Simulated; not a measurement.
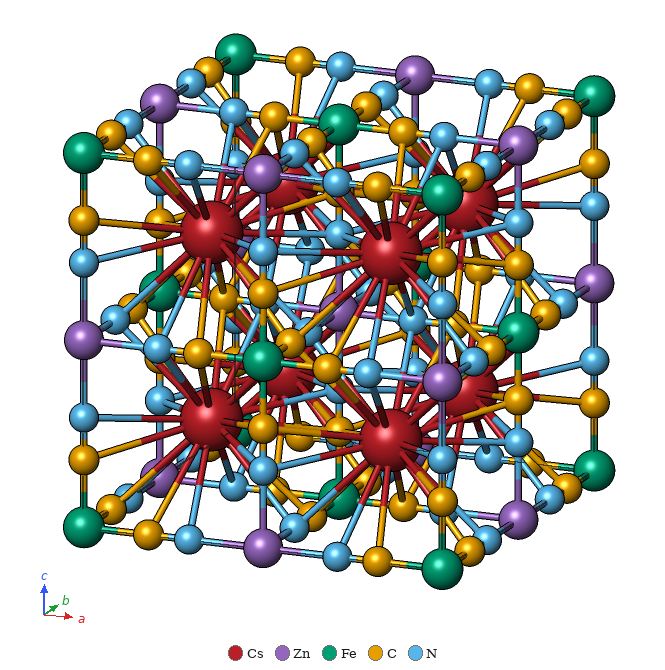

We look at a ball-and-stick model of the crystal slightly off an axis. One conventional unit cell is outlined, and atoms on its boundary appear in each equivalent place.

The lattice constants are a = 10.45 Å, b = 10.45 Å, c = 10.45 Å, α = 90.00°, β = 90.00°, γ = 90.00°.

Treated as bonds: C–Cs up to 4.16 Å, C–Fe up to 2.37 Å, C–N up to 1.71 Å, Cs–N up to 4.09 Å, N–Zn up to 2.51 Å (cut-off distances).

The composition is Cs2ZnFeC6N6.

### Identify the Bravais lattice.

Face-centred cubic.

### What are the neighbours of Zn?

Each Zn has six N in an octahedral arrangement at about 2.2 Å.

### What is the topology of the bonding, in broad terms?

The bonds build a three-dimensional framework.

Provenance: a structure listed in the Materials Project. Earlier steps of the study may have refined or changed the cell and positions. It was run through an electronic-structure code as a DFT input.

Run time: the run behind this (16 atoms in its input) took 48 s on one thread of Intel Xeon Platinum 8488C (Sapphire Rapids). The host was shared, and the program was a development build.
